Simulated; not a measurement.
**W16CO: single-point calculation (part 1 of 2)**

System: W16CO (slab, 18 atoms in the cell).
Method: DFT PBE+D3(BJ), scalar-relativistic, plane waves, PAW, PAW set soft_1, no spin polarisation.

The structure derives from an entry of the Crystallography Open Database. Figures and captions count atoms from 1; the log counts them from 0 in places.

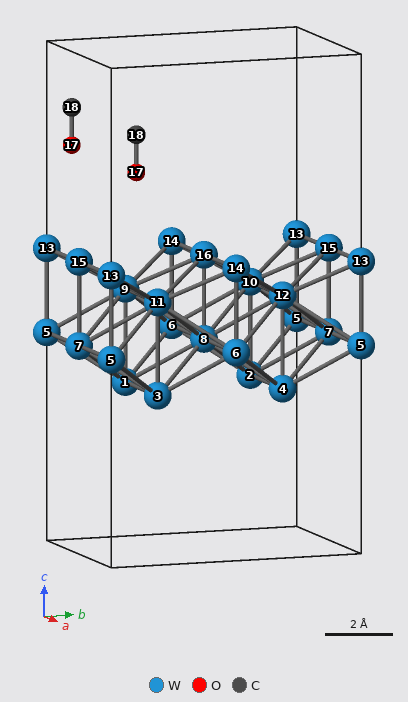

*The input geometry (ball-and-stick view of the cell of the calculation, with the vacuum cut short, seen slightly off an axis; atoms are numbered from 1 in the order of the input). An atom can appear more than once, as a periodic image.*

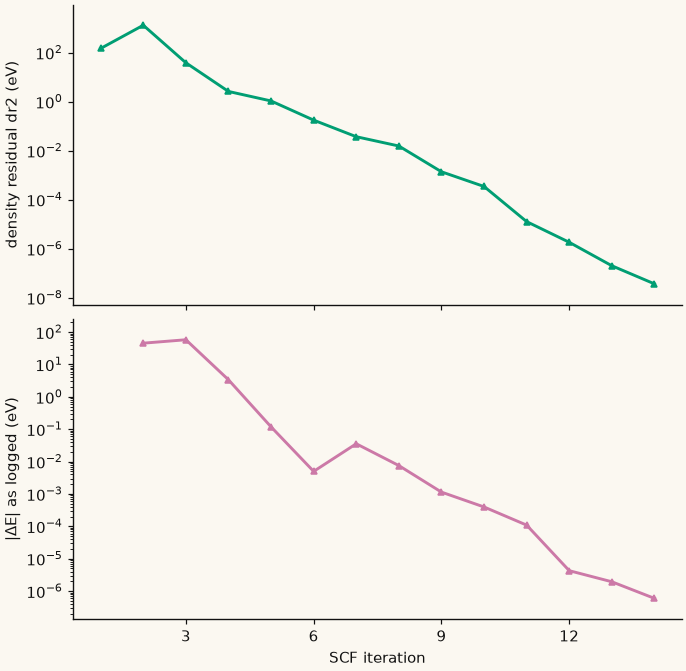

*Convergence of the self-consistent field: density residual dr2 and size of the energy change against the SCF iteration.*

The residual comes down, with one marked jump up, by a factor of about 9, at step 2.

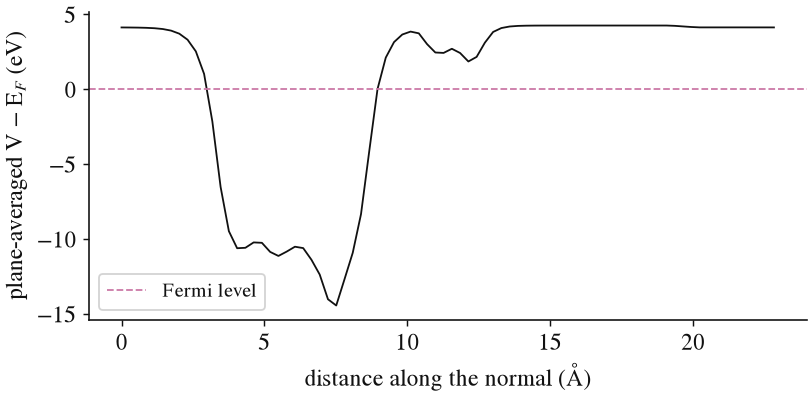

*Plane average of the electrostatic potential energy of an electron across the cell, from the Fermi level.*

The vacuum level lies 4.23 eV above the Fermi level on the upper side and 4.11 eV on the lower.

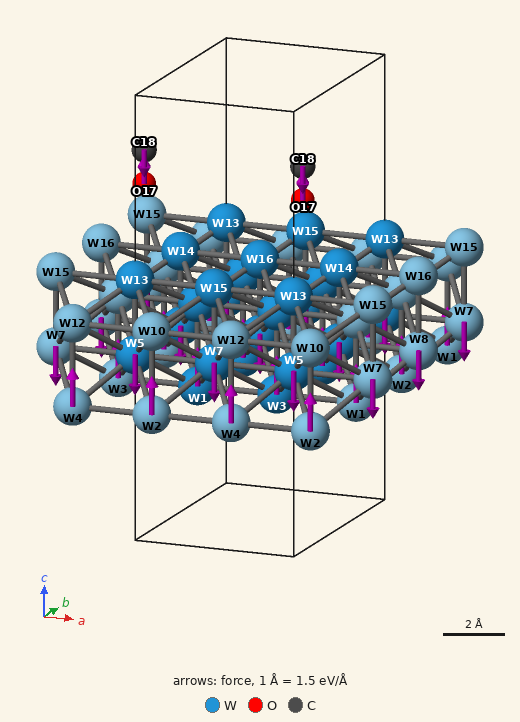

*Forces on the atoms as pink arrows (ball-and-stick view of the cell of the calculation, with the vacuum cut short, seen slightly off an axis; neighbours outside the cell are drawn fainter; atoms are numbered from 1 in the order of the input); the smallest are left out.*

The largest act on W5 (2.09 eV/Å); W8 (2.06 eV/Å); W6, W7 (2.03 eV/Å); W1, W3 (2.00 eV/Å), among others. The geometry is not a stationary point of this energy.

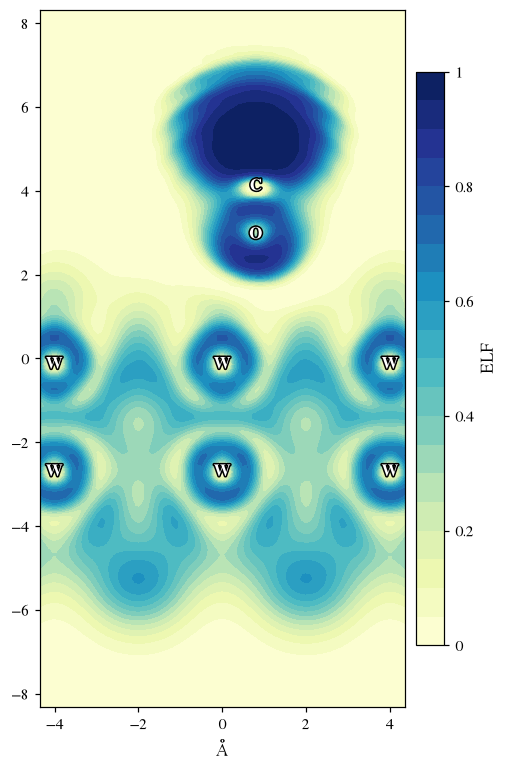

*ELF on the (100) plane of the calculation cell, a cut from vacuum to vacuum.*

The section cuts through W, O and C sites. C–O (1.15 Å): the ELF peaks at about 0.80 between the atoms (inside overlapping PAW spheres, so only a guide) (a double or triple bond). W–W (2.56 Å): the ELF is about 0.45 at the midpoint; no localised pair between them. The strong features right at W lie inside the PAW spheres (semicore, d or f shells) and say nothing about bonding. The fields are those of the smooth PAW valence density.

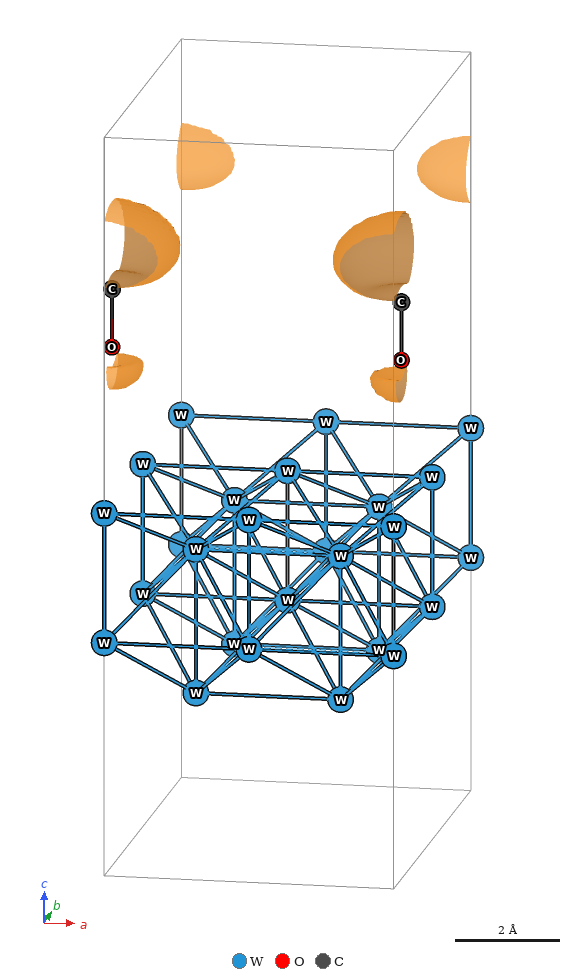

*Isosurface of the electron localisation function at 0.85 (orange), seen slightly off an axis. Only the valence region is drawn (cores and ρ < 0.01 e/Å³ removed). Sticks mark near contacts.*

Values along some short contacts: C–O (1.15 Å): the ELF peaks at about 0.80 between the atoms (inside overlapping PAW spheres, so only a guide); a multiple bond by its length, whose ELF region spreads away from the axis. W–W (2.56 Å): the ELF is about 0.45 at the midpoint; no shared electron pair.

The input and output of the run follow.

## Input
```yaml
crystal:
  lattice:
    - [5.6644156871, 0.0, 0.0]
    - [0.0, 8.0106934876, 0.0]
    - [0.0, 0.0, 23.1293120026]
  atoms:
    - { symbol: W, position: [0.25, 0.25, 0.1729407256] }
    - { symbol: W, position: [0.25, 0.75, 0.1729407256] }
    - { symbol: W, position: [0.75, 0.25, 0.1729407256] }
    - { symbol: W, position: [0.75, 0.75, 0.1729407256] }
    - { symbol: W, position: [0.0, 0.0, 0.2341662355] }
    - { symbol: W, position: [0.0, 0.5, 0.2341662355] }
    - { symbol: W, position: [0.5, 0.0, 0.2341662355] }
    - { symbol: W, position: [0.5, 0.5, 0.2341662355] }
    - { symbol: W, position: [0.25, 0.25, 0.2958933524] }
    - { symbol: W, position: [0.25, 0.75, 0.2958933524] }
    - { symbol: W, position: [0.75, 0.25, 0.2958933524] }
    - { symbol: W, position: [0.75, 0.75, 0.2958933524] }
    - { symbol: W, position: [0.0, 0.0, 0.3449870018] }
    - { symbol: W, position: [0.0, 0.5, 0.3449870018] }
    - { symbol: W, position: [0.5, 0.0, 0.3449870018] }
    - { symbol: W, position: [0.5, 0.5, 0.3449870018] }
    - { symbol: O, position: [0.0, 0.1, 0.4790160642] }
    - { symbol: C, position: [0.0, 0.1, 0.5287365228] }
basis:
  ecutwfc: 420
kpoints:
  mp_grid: { grid: [5, 4, 1] }
hamiltonian:
  xc: pbe
  pseudopotentials: { kind: paw, paw: { folder: soft_1 } }
  dispersion: d3bj
scf:
  occupations: { method: gaussian, width: 0.1 }
output:
  forces: true
  eigenvalues: true
  write_density: true
  write_potential: true
  elf: true
  volumetric_format: npy
efield:
  axis: 3
  dipole_correction: true
  ramp_width: 0.04
```

Command:
```bash
dft run input.yaml --threads 4 --pin off --max-ram 12288MiB --backend cpu --events-out ev --progress --plain --runs-dir out
```

## The program's output
```
Engine: dft, x86_64-unknown-linux-gnu
Pseudopotentials: kind: paw
Pseudopotential: W, paw, valence charge 14, recommended cutoff 420 eV (normal), [file]
Pseudopotential: O, paw, valence charge 6, recommended cutoff 420 eV (normal), [file]
Pseudopotential: C, paw, valence charge 4, recommended cutoff 420 eV (normal), [file]
Functional definition: PBE
  parameter kappa = 0.804
  parameter beta = 0.06672455060314922
  exchange = pbe_x(kappa = kappa, mu = beta*pi^2/3)
  correlation = pbe_c(beta = beta)
Crystal: 18 atoms, lattice volume = 1049.513 Å³
Basis set: ecut = 420 eV, 20545 PW (Γ), exchange–correlation on 80×108×320 points (8 copies of the dense FFT grid, shifted against one another)
Bands: 141, of which v1, the nominal top of the filled ones, is band 117 counted from 1 (116 counted from 0)
Symmetry: 2 space group operations
Space group: Pm (ITA 6), of the structure as read, at distance tolerance 1.0e-4 Å
k-points: 9 of 20 (time reversal used)
Non-local potential: W, projectors of the file, l = 0: 3, l = 1: 2, l = 2: 2, l = 3: 1
Non-local potential: O, projectors of the file, l = 0: 2, l = 1: 2, l = 2: 1
Non-local potential: C, projectors of the file, l = 0: 2, l = 1: 2, l = 2: 1
PAW form: soft (Blöchl's): semilocal exchange-correlation on the pseudo side does not see the compensation charge
PAW one-centre angular grid: W, 590 points (default); XC on 64 Gauss nodes
PAW one-centre angular grid: O, 110 points (default); XC on 64 Gauss nodes
PAW one-centre angular grid: C, 110 points (default); XC on 64 Gauss nodes
Initial density: superposition of atomic densities (neutral atoms: chi_scale 0, normalization atom)
Initial wavefunctions: pseudopotential atomic-orbital guess
Functional: x = pbe(κ = 0.804, μ = 0.2195149727645171), c = pbe(β = 0.06672455060314922)
```

The PBE+D3(BJ) single point behind this (18 atoms in its input) needed 35 s on 4 threads of Intel Xeon 6975P-C (Granite Rapids), with a peak memory of 3.2 GiB. The host was shared, so the time is rough. The program was a development build.
